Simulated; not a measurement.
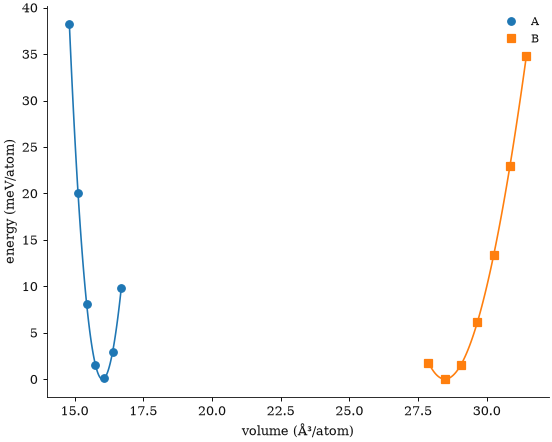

The figure compares two calculations of the energy against volume, each curve from its own zero. The first is for EuSe, space group Fm-3m (No. 225).

The cell holds 2 atoms.

Method: plane-wave DFT, collinear spins; energies at scaled volumes of the given cell, shape and fractions fixed, counted from the fit's minimum, third-order Birch-Murnaghan fit. Level: PBE, collinear spin.

k mesh 8×8×8; occupations Fermi–Dirac; smearing width 0.05 eV; potentials built-in PAW; wave cutoff 420 eV; density cutoff 1680 eV.

In the second, Se is replaced by N on all its sites, which gives EuN in the same structure. The second calculation uses k mesh 9×9×9.

Which of A and B is the second calculation, and what did the change do?

Answer. A. The equilibrium volume falls from 28.48 to 16.02 Å³/atom (−44 %) and the bulk modulus rises from 43.2 to 116.8 GPa (+170 %).

V0 and the bulk modulus come from third-order Birch–Murnaghan fits.

Run times: of two timed runs behind this (PBE equation of state; inputs of 2 atoms), the shorter needed 20 s of wall time and the longer 56 s, on 1 to 2 threads of Arm Neoverse V1 or Intel Xeon at 2.3 GHz. The hosts were shared, so the times are rough. The program was a development build.
